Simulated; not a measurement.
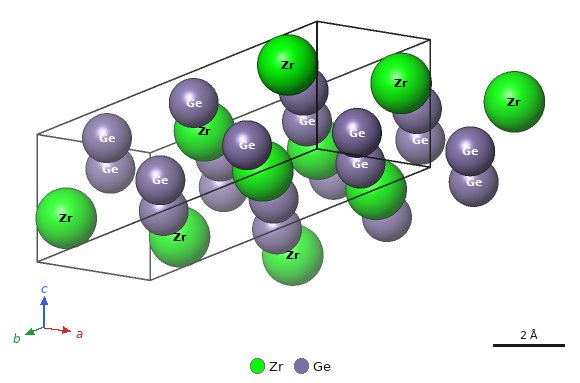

A crystal of ZrGe2 (a generated structure, set up in Cmcm), before the relaxation. A spheres-only model of the conventional cell (2 times the calculation's cell), repeated 2 × 1 × 1 with one cell outlined, seen from a free direction. Lengths and directions refer to the drawn axes.

Case: Si → Ge on all its sites, cell and atoms relaxed.

The calculation used DFT PBEsol, scalar-relativistic, plane waves, PAW.

Input file:
```yaml
crystal:
  lattice:
    - [1.9080914635, -7.4365096946, 0.0]
    - [1.9080914635, 7.4365096946, 0.0]
    - [0.0, 0.0, 3.7525422511]
  atoms:
    - { symbol: Zr, position: [0.8957588525, 0.1042411475, 0.75] }
    - { symbol: Zr, position: [0.1042411475, 0.8957588525, 0.25] }
    - { symbol: Ge, position: [0.5596435609, 0.4403564391, 0.75] }
    - { symbol: Ge, position: [0.4403564391, 0.5596435609, 0.25] }
    - { symbol: Ge, position: [0.2497901553, 0.7502098447, 0.75] }
    - { symbol: Ge, position: [0.7502098447, 0.2497901553, 0.25] }
basis:
  ecutwfc: 420
kpoints:
  mp_grid: { grid: [10, 10, 10] }
hamiltonian:
  xc: pbesol
scf:
  occupations: { method: gaussian, width: 0.1 }
output:
  forces: true
  stress: true
  eigenvalues: true
relax:
  adjacent_minimum: "off"
  f_tol: 0.01
  max_steps: 60
  cell: { stress_tol: 0.1 }
```

Command:
```bash
dft run input.yaml --threads 2 --pin off --max-ram 5120MiB --backend cpu --events-out ev --progress --plain --runs-dir out
```

Question: What does the optimiser find from here?

Answer: The largest moves relative to the cell, 0.005 Å, are those of Ge5 and Ge6. Ge6 goes along +b. Largest moves by element: Ge 0.005 Å, Zr 0.005 Å. The drawn cell changes at constant volume: a 3.816 → 3.796 Å (−0.5 %), b 14.873 → 14.918 Å (+0.3 %), c 3.753 → 3.763 Å (+0.3 %). Among the contacts that change: Zr1–Ge5 2.890 → 2.881 Å, Zr1–Ge6 2.865 → 2.874 Å. The space group stays Cmcm (No. 63). Over 1 accepted move (3 points after the start) the energy falls by 0.4 meV per atom. Largest force component: 0.057 eV/Å at the start, 0.0085 eV/Å at the end. The pressure goes from 0.05 to 0.00 GPa. The line search rejected the trial step at point 1 of the run. The SCF was repeated once at an unchanged geometry on a basis and grid sized afresh for the cell, which shifted the energy by less than 0.05 meV per atom at most. Cost: 110 s on 2 threads of Arm Neoverse V2, on a shared host, peak memory 0.91 GiB.
